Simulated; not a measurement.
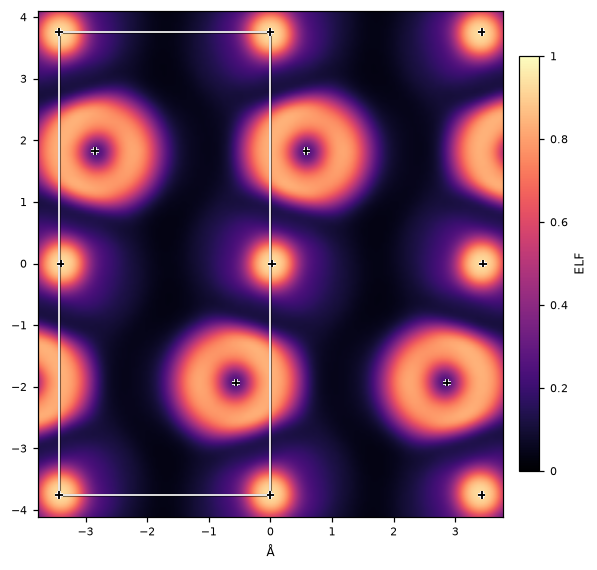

The ELF on a plane through atoms (crosses mark nuclei in the plane).

Level of theory: Kohn-Sham DFT of a periodic cell, PBE, built-in PAW.

Candidates:
A. CuO, a = 4.69 Å, b = 3.43 Å, c = 5.13 Å, α = 90.00°, β = 99.65°, γ = 90.00°. Space group Cc; not relaxed (largest force 0.8 eV/Å); computed pressure about 6 GPa in this cell.
B. FeI2, a = 4.04 Å, b = 4.04 Å, c = 6.75 Å, α = 90.00°, β = 90.00°, γ = 120.00°. Space group P-3m1; not relaxed (largest force 0.6 eV/Å); spin-polarised.
C. BaTiO3, a = 3.77 Å, b = 3.80 Å, c = 4.53 Å, α = 86.24°, β = 80.34°, γ = 78.67°. Space group P1; not relaxed (largest force 0.8 eV/Å); computed pressure about 18 GPa in this cell.

**Which candidate gave the map?**

Candidate A: CuO on the (101) plane of the conventional cell, which holds Cu and O. Cu–O (1.91 Å): the ELF peaks at about 0.80 in the valence shell of O, 0.6 Å from its nucleus, and is about 0.20 at the midpoint: no localised pair shows between them. Cu–O (2.02 Å): the ELF peaks at about 0.85 in the valence shell of O, 0.6 Å from its nucleus, and is about 0.20 at the midpoint; no shared electron pair shows on this line.

Wall-clock times: PBE single point (3 atoms), 12 s; PBE band structure (2 runs, 4 to 5 atoms), 20 to 21 s each. They ran on 2 threads of Arm Neoverse V1 or Intel Xeon Platinum 8259CL (Skylake/Cascade Lake). The times give a sense of scale, and aren't a controlled comparison. The hosts were shared with other jobs. The program was a development build.
